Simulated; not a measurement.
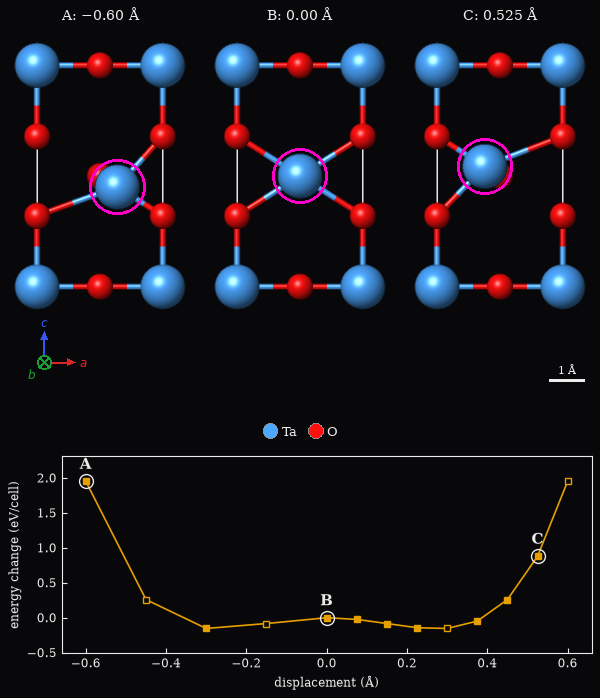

Energy scan for solid Ta₂O₅ (Pmmm), in which a Ta atom (one in each cell of 7 atoms) is moved towards the nearest copy of atom 4 (O) at 2.169 Å, all else fixed. The lettered frames are marked on the plot. Hollow markers are points alike by symmetry, not computed again. Style: ball-and-stick. Shown: the cell of the calculation, along the b axis. The ringed atoms are those of the scanned coordinate.

The calculation used DFT r2SCAN, scalar-relativistic, plane waves, PAW. Settings: plane-wave cutoff 500 eV; k-point mesh 8 × 8 × 4; occupations gaussian; smearing width 0.05 eV; no spin polarisation. Energies (free energies at the smearing named) are counted from the relaxed crystal.

Q: What does the scan show?

A: The lowest computed point lies at the displacement −0.30 Å and 0.30 Å (by symmetry) (−0.15 eV/cell). A local maximum lies at 0.00 Å (0.00 eV/cell). The end points stand at 1.95 eV/cell (−0.60 Å) and 1.95 eV/cell (0.60 Å). The curve is a double well: the distortion gains at least 0.15 eV/cell. At the highest point the shortest interatomic distance is 1.57 Å, against 1.83 Å in the reference. The distortion takes the space group from Pmmm to Pm.

The computed points:

| displacement (Å) | energy change (eV/cell) |
| --- | --- |
| −0.600 | 1.95 |
| −0.450 | 0.26 |
| −0.300 | −0.15 |
| −0.150 | −0.08 |
| 0.000 | 0.00 |
| 0.075 | −0.02 |
| 0.150 | −0.08 |
| 0.225 | −0.14 |
| 0.300 | −0.15 |
| 0.375 | −0.05 |
| 0.450 | 0.26 |
| 0.525 | 0.88 |
| 0.600 | 1.95 |

Points that are alike by symmetry were computed once.

Timing: 9 of the runs behind this (r2SCAN single point; inputs of 7 atoms) took 9.7 to 29 s of wall time each (median 21 s), on 2 threads of Intel Xeon Platinum 8488C (Sapphire Rapids) or virtual AMD Turin (Zen 5). Launch command: `dft run input.yaml --threads 2 --pin off --max-ram 5120MiB --backend cpu --events-out ev --progress --plain --runs-dir out`. The hosts were shared with other jobs. The program was a development build.
